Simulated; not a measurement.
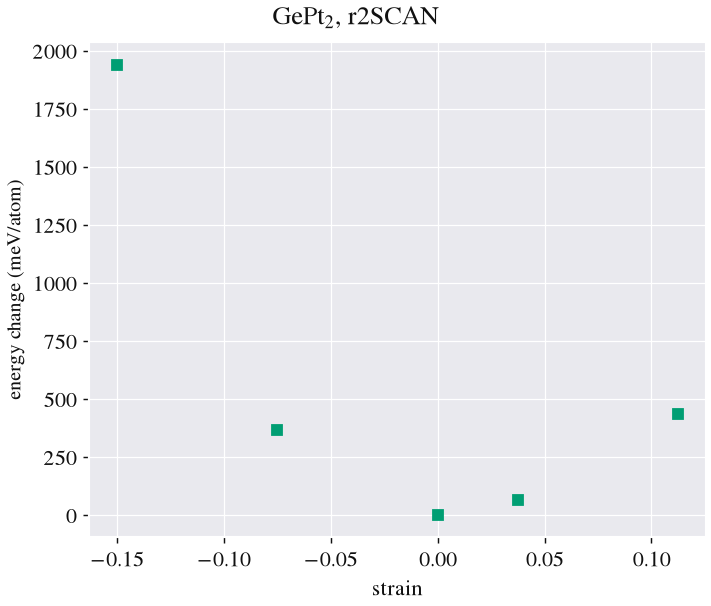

Plotted: energy change against strain for GePt₂, space group P-62m (No. 189).

Starting cell:
```yaml
crystal:
  lattice:
    - [6.72408, 0.00000, 0.00000]
    - [-3.36204, 5.82322, 0.00000]
    - [0.00000, 0.00000, 3.55681]
  atoms:
    - { symbol: Ge, position: [0.66667, 0.33333, 0.00000] }
    - { symbol: Ge, position: [0.33333, 0.66667, 0.00000] }
    - { symbol: Ge, position: [0.00000, 0.00000, 0.50000] }
    - { symbol: Pt, position: [0.62153, 0.00000, 0.50000] }
    - { symbol: Pt, position: [0.37847, 0.37847, 0.50000] }
    - { symbol: Pt, position: [0.00000, 0.62153, 0.50000] }
    - { symbol: Pt, position: [0.00000, 0.28252, 0.00000] }
    - { symbol: Pt, position: [0.71748, 0.71748, 0.00000] }
    - { symbol: Pt, position: [0.28252, 0.00000, 0.00000] }
```

How it was computed, with an electronic-structure code: homogeneous strain of a crystal along one Voigt pattern with engineering shear, fractional coordinates fixed, by plane-wave density functional theory with PAW datasets, free energies less that of the undisturbed cell; scalar-relativistic. Level: r2SCAN, no spin polarisation.

- wave cutoff: 500 eV
- k mesh: 6×6×12
- occupations: Gaussian
- smearing width: 0.15 eV
- k shift: (0, 0, 0) (mesh steps)
- start: relaxed
- strain pattern: (1, 1, 0, 0, 0, 0) (xx yy zz yz xz xy with engineering shear)

Q: Is the starting structure at a minimum along this coordinate?

A: Yes: the energy rises on both sides of the starting structure, which is therefore a minimum along this path.

Run times: 5 of the runs behind this (r2SCAN single point; inputs of 9 atoms) took 96 s to 2.2 min of wall time each (median 2 min), on 2 threads of Intel Xeon at 2.5 GHz (Skylake/Cascade Lake). Launch command: `dft run input.yaml --threads 2 --pin off --max-ram 5120MiB --backend cpu --events-out ev --progress --plain --runs-dir out`. The hosts were shared with other jobs. The program was a development build.
